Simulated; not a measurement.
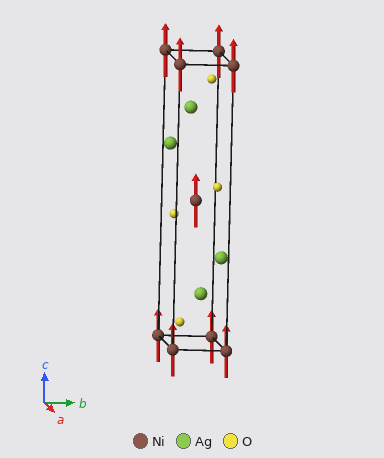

A spheres-only rendering, viewed slightly off an axis. The parallelepiped is the cell (the run's own, in a reduced setting). Arrows are the site magnetic moments above 0.25 μB (those induced on non-metal atoms are left out); longer means larger, and red and blue are up and down (without spin-orbit coupling the axis itself is arbitrary).

This is the lowest state found for NiAg2O2. All computed values are from DFT, PAW plane waves, PBE+U. Settings: a cutoff energy of 420 eV, k-points about 0.36 Å⁻¹ apart, Gaussian smearing of 0.018 eV, U_eff = 5.85 eV on Ni d, collinear spins.

Q: Name the magnetic order and give the moments.

A: Ferromagnetic (within this cell). Site moments: 2 Ni +1.4 μB. The net spin moment of the whole cell is 2.4 μB, including what lies between the atoms and on sites without an arrow.

Shown is a structure as deposited in the Crystallography Open Database, as it stood before any relaxation. A calculation with the program used it as input.

At this level of theory the cell isn't at rest (compressed, at 9 GPa and force components up to 1.1 eV/Å), so its distances can differ from those at equilibrium, the more so the softer the solid, and its magnetic state may change on relaxation.

Run time: the run behind this (10 atoms in its input) needed 2.4 min on 2 threads (processor not recorded). The program was a development build.
